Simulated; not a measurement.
Take the following structure.

```cif
data_structure
_symmetry_space_group_name_H-M 'F m -3 m'
_symmetry_Int_Tables_number 225
_cell_length_a 3.5643
_cell_length_b 3.5643
_cell_length_c 3.5643
_cell_angle_alpha 90.000
_cell_angle_beta 90.000
_cell_angle_gamma 90.000
_cell_volume 45.28
loop_
_atom_site_label
_atom_site_type_symbol
_atom_site_symmetry_multiplicity
_atom_site_Wyckoff_symbol
_atom_site_fract_x
_atom_site_fract_y
_atom_site_fract_z
_atom_site_occupancy
Cu1 Cu 4 a 0.00000 0.00000 0.00000 1
```

Question: What does this file describe?

Answer: The element is copper. Space group: Fm-3m (No. 225). Lattice: face-centred cubic. Its structure type: face-centred cubic (Cu type). The cell holds four atoms. Cu is linked to twelve Cu in a cuboctahedral arrangement at 2.52 Å. The bonds build a three-dimensional framework.

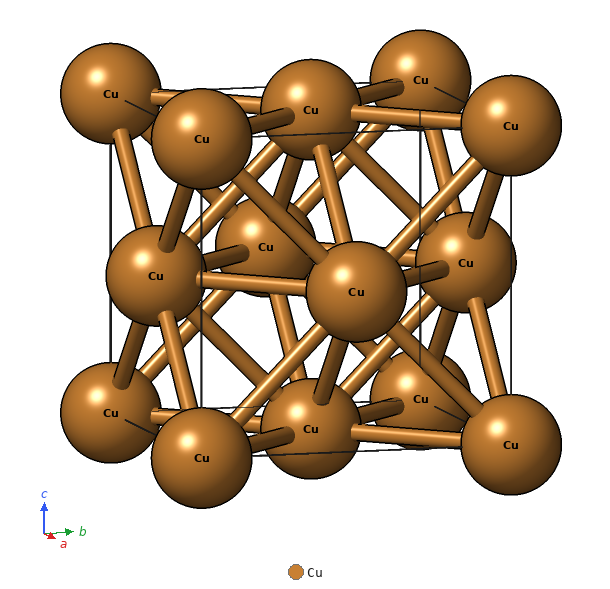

Ball-and-stick drawing of the structure, looking slightly off an axis. The parallelepiped is the conventional unit cell.

The structure was taken from a structure as deposited in the Crystallography Open Database. This is the structure after a relaxation with DFT PBEsol, scalar-relativistic, plane waves, PAW.

Time and hardware: the PBEsol cell relaxation behind this took 88 s on one thread of Intel Xeon Platinum 8559C (Emerald Rapids), with a peak memory of 0.73 GiB. Command: `dft run input.yaml --threads 1 --pin off --max-ram 2560MiB --backend cpu --events-out ev --progress --plain --runs-dir out`. The host was shared, so the time is rough. The program was a development build.
